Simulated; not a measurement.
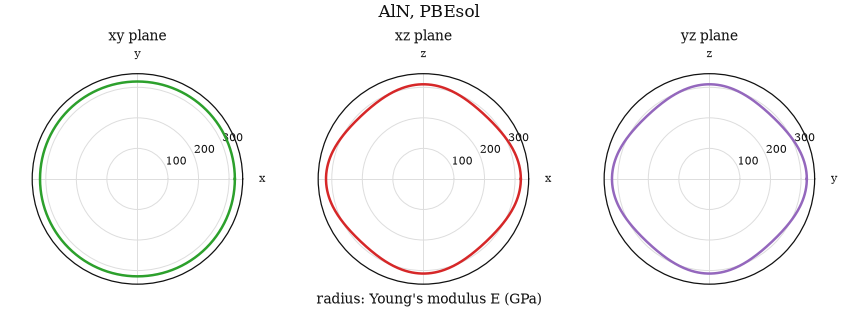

The figure shows the Young's modulus as a function of direction in the xy, xz and yz planes for AlN, space group P6_3mc (No. 186).

The given structure:
```xyz
4
Lattice="3.0910 0.0000 0.0000 -1.5455 2.6769 0.0000 0.0000 0.0000 4.9383" Properties=species:S:1:pos:R:3 pbc="T T T"
Al    0.0000    1.7846    0.0062
Al    1.5455    0.8923    2.4753
N     0.0000    1.7846    1.8951
N     1.5455    0.8923    4.3642
```

Method: elastic stress-strain coefficients at zero temperature from small strains of the given cell, Voigt order xx yy zz yz xz xy, Cartesian axes of the cell vectors; plane waves with PAW datasets, Γ-centred k mesh. Level: PBEsol, no spin polarisation.

- wave cutoff: 420 eV
- k mesh: 12×12×6
- occupations: fixed
- ions: relaxed
- strain amplitude: 0.002

This calculation gives: bulk modulus 219.6 GPa, shear modulus 119.3 GPa, least Young's modulus over all directions 290.0 GPa and largest 319.1 GPa.

Now the cell is compressed by 6.6 % in volume, to 9.54 Å³/atom, with its shape relaxed. Predict the effect.

The bulk modulus rises from 219.6 to 280.6 GPa (+28 %), the shear modulus falls from 119.3 to 116.7 GPa (−2.2 %), the least Young's modulus over all directions hardly changes (290.0 and 289.4 GPa) and the largest hardly changes (319.1 and 318.2 GPa). The shift of the bulk modulus amounts to a pressure derivative K′ = −d ln K/d ln V of 3.58.

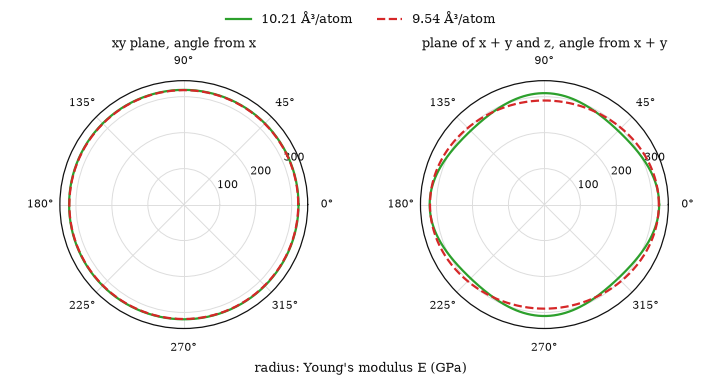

The two results together.

Of two timed runs behind this (PBEsol elastic-constant; inputs of 4 atoms), the shorter needed 2.2 min of wall time and the longer 2.3 min, on one thread of Intel Xeon 6975P-C (Granite Rapids). Launch command: `dft run input.yaml --threads 1 --pin off --max-ram 3072MiB --backend cpu --events-out ev --progress --plain --runs-dir out`. The hosts were shared with other jobs. The program was a development build.
